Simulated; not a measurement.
# Energy of AlCl$_{3}$ along a shift of atoms along one path

System: AlCl$_{3}$ (8 atoms in the cell).
Method: DFT PBE+D3(BJ), scalar-relativistic, plane waves, PAW, no spin polarisation.

The 7 runs differ only in the geometry, by a shift of atoms along one path in a fixed cell. The shift s is measured from run 4: Cl7 moves along the Cartesian direction (0.71, −0.71, 0.00). The structure derives from an entry of the Crystallography Open Database.

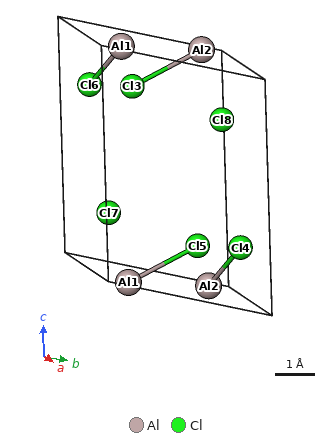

Figure 1. The structure of run 4 (ball-and-stick view of the cell of the calculation, seen slightly off an axis; atoms are numbered from 1 in the order of the input).

## Input of run 4
```yaml
crystal:
  lattice:
    - [2.9706733088, -5.142432572, 0.0004875616]
    - [2.9706733088, 5.142432572, 0.0004875616]
    - [-1.9332701019, 0.0, 5.8834762179]
  atoms:
    - { symbol: Al, position: [0.8334334606, 0.1665665394, 0.0] }
    - { symbol: Al, position: [0.1665665394, 0.8334334606, 0.0] }
    - { symbol: Cl, position: [0.0699101584, 0.4266131517, 0.7742167148] }
    - { symbol: Cl, position: [0.5733868483, 0.9300898416, 0.2257832852] }
    - { symbol: Cl, position: [0.9300898416, 0.5733868483, 0.2257832852] }
    - { symbol: Cl, position: [0.4266131517, 0.0699101584, 0.7742167148] }
    - { symbol: Cl, position: [0.2221361299, 0.2175572355, 0.2275997583] }
    - { symbol: Cl, position: [0.7841162886, 0.7841162886, 0.7723995849] }
basis:
  ecutwfc: 420
kpoints:
  mp_grid: { grid: [6, 6, 4] }
hamiltonian:
  xc: pbe
  dispersion: d3bj
scf:
  occupations: { method: gaussian, width: 0.05 }
output:
  forces: true
  stress: true
  eigenvalues: true
```

Command:
```bash
dft run input.yaml --threads 2 --pin off --max-ram 5120MiB --backend cpu --events-out ev --progress --plain --runs-dir out
```

Run 2 differs from it as follows:
```diff
-    - { symbol: Cl, position: [0.2221361299, 0.2175572355, 0.2275997583] }
+    - { symbol: Cl, position: [0.2096312929, 0.2142101873, 0.2276010719] }
```

## Results, with one run withheld

```tsv
run	shift s of Cl7 (Å)	free energy per atom, from the lowest run given (meV)	pressure (GPa)	gap on the mesh (eV)	force along the path (eV/Å)
1	−0.1333	3.72	0.36	5.14	0.632
2	−0.0666	?	?	?	?
3	−0.0166	0.00	−0.05	5.11	−0.096
4	0.0000	0.29	−0.09	5.10	−0.187
5	0.0167	0.78	−0.13	5.09	−0.276
6	0.0500	2.29	−0.20	5.06	−0.447
7	0.0667	3.30	−0.23	5.04	−0.529
```

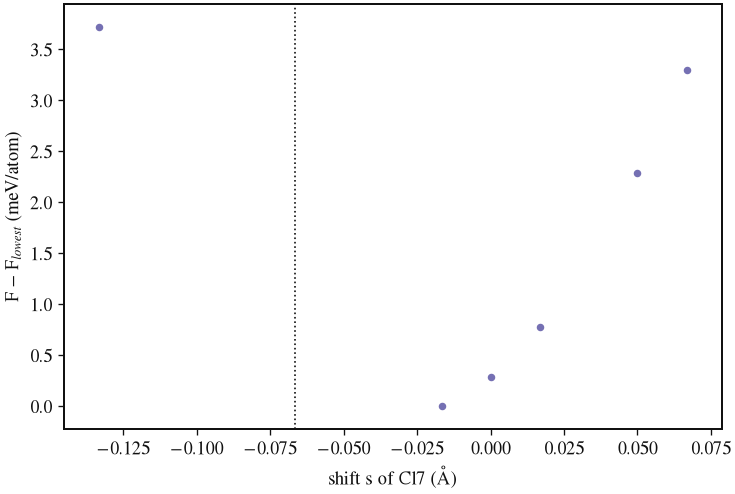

Figure 2. Free energy per atom of the runs given; the dotted line marks run 2.

What should run 2 give?

A cubic polynomial in the coordinate, fitted to the 6 runs given, misses them by under 0.01 meV per atom. With x = s + 0.0028, it reads F = 0.23042 + 21.615 x + 340.66 x² − 228.91 x³ (meV per atom). At run 2 it gives 0.30 meV per atom, and the run itself gives 0.30. The slope of the fit gives a force −dF/ds of 0.197 eV/Å along the path (summed over the atoms that move), and the printed forces give 0.197 eV/Å. The fit has its minimum at s = −0.0336 Å. The gap on the mesh goes, without turning, from 5.14 eV in run 1 to 5.04 eV in run 7; run 2 has 5.13 eV. These are gaps of this functional on this mesh, which can miss the band edges; they aren't the measured gap.

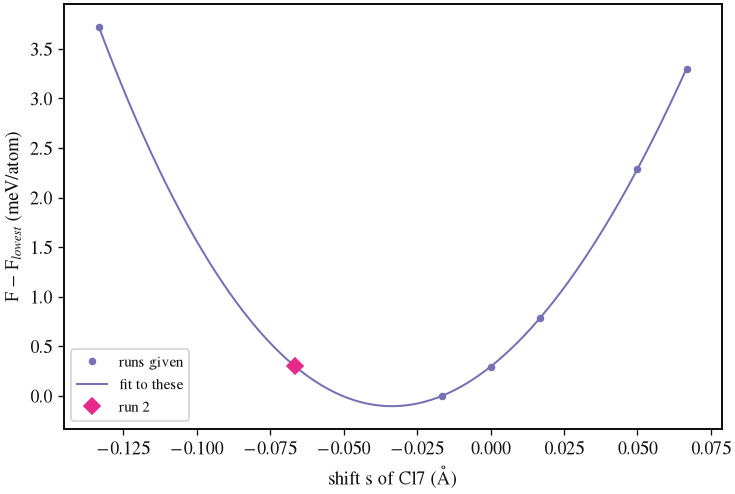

Figure 3. The fit and the withheld run.

## Output, shortened to warnings, some set-up lines, iterations and results (run 2)
```
Basis set: ecut = 420 eV, 3503 PW (Γ), exchange–correlation on 80×80×90 points (8 copies of the dense FFT grid, shifted against one another)
Symmetry: 1 space group operations
k-points: 76 of 144 (time reversal used)
Initial density: superposition of atomic densities (neutral atoms: chi_scale 0, normalization atom), corrected by the library's trained network
[...]
SCF iter   1: F=—  HF=-7565.708713 eV  |F-HF|=—  |Δ(HF+E_count)|=         —  Δρ=1.03e-3  dr2=8.18e-4  ethr=1.77e-3  ⟨swp⟩=9.1  Hψ=13930  notcnv=0  defer=49
SCF iter   2: F=—  HF=-7565.709553 eV  |F-HF|=—  |Δ(HF+E_count)|=   8.41e-4  Δρ=6.59e-4  dr2=8.84e-4  ethr=1.70e-6  ⟨swp⟩=2.2  Hψ=5235  notcnv=0  defer=105
SCF iter   3: F=—  HF=-7565.709512 eV  |F-HF|=—  |Δ(HF+E_count)|=   4.12e-5  Δρ=3.48e-4  dr2=1.86e-4  ethr=1.70e-6  ⟨swp⟩=2.8  Hψ=3659  notcnv=0  defer=105
SCF iter   4: F=—  HF=-7565.709682 eV  |F-HF|=—  |Δ(HF+E_count)|=   1.70e-4  Δρ=1.03e-4  dr2=3.36e-5  ethr=3.87e-7  ⟨swp⟩=2.2  Hψ=3677  notcnv=0  defer=38
SCF iter   5: F=—  HF=-7565.709686 eV  |F-HF|=—  |Δ(HF+E_count)|=   4.31e-6  Δρ=2.81e-5  dr2=2.73e-6  ethr=7.00e-8  ⟨swp⟩=2.1  Hψ=3370  notcnv=0  defer=38
SCF iter   6: F=-7565.709687 eV  HF=-7565.709687 eV  |F-HF|=3.08e-8  |Δ(HF+E_count)|=   6.90e-7  Δρ=3.90e-6  dr2=2.88e-8  ethr=2.08e-10  ⟨swp⟩=8.8  Hψ=12220  notcnv=0
SCF 1 converged in 6 iterations: F = -7565.709687 eV  dr2 = 2.88e-8
SCF converged after 6 iterations
Free energy (F): -7565.709687 eV
Harris-Foulkes:  -7565.709687 eV  (|F-HF|=3.08e-8)
Internal energy: -7565.709687 eV  (E = F + TS)
E sigma→0 (E₀):  -7565.709687 eV
Fermi energy:    4.575402 eV
--- Per-component energies (eV) ---
  E_band       = -138.869706
  E_kinetic    = 1020.205792
  E_local      = -1581.752114  (includes V_loc(G=0)·N_el)
  E_nonlocal   = 188.737953
  E_hartree    = 507.467840
  E_xc         = -724.630547
  E_vxc        = -793.532178  (∫ρ·V_xc dr)
  E_paw        = -4889.469448  (= ΣΔE_a)
  E_vpaw       = 12.533701  (= ΣTr[D̂ρ^β])
  E_aug_tail   = 0.000540  (compensation charges beyond the density's cutoff)
  E_ewald      = -2084.585973
  E_disp       = -1.683731  (pairwise vdW)
  E_smearing   = -0.000000  (= −TS)
  E_closure    = -0.000000  (closes the sum)
  Σ components = -7565.709687   (vs F -7565.709687, Δ=0.00e0)
--- Forces (eV/Å), atoms counted from 1 ---
  atom   1  Al    -0.03300233     0.05959034    -0.05109419
  atom   2  Al    -0.01596295     0.00647481     0.00294258
  atom   3  Cl     0.00415898     0.00317354    -0.00355984
  atom   4  Cl    -0.04340409     0.06398698    -0.00743936
  atom   5  Cl    -0.00220065     0.02639184    -0.00032943
  atom   6  Cl    -0.00845752     0.01746778     0.01685909
  atom   7  Cl     0.10920092    -0.16914635     0.06976650
  atom   8  Cl    -0.01032794    -0.00793530    -0.02714376
  max |Σ_I F_I| component: 4.42e-6 eV/Å
--- Stress (GPa, compression-positive) ---
        0.140868      -0.064867       0.092641
       -0.064866       0.078583      -0.103468
        0.092643      -0.103467       0.094286
  P = ⅓ Tr σ = 0.1046 GPa (1.046 kbar)
```

Cost: 7 timed runs behind this (PBE+D3(BJ) single point; inputs of 8 atoms) took 12 to 13 s of wall time each (median 13 s), on 2 threads of Arm Neoverse V2. The hosts were shared, and the program was a development build.
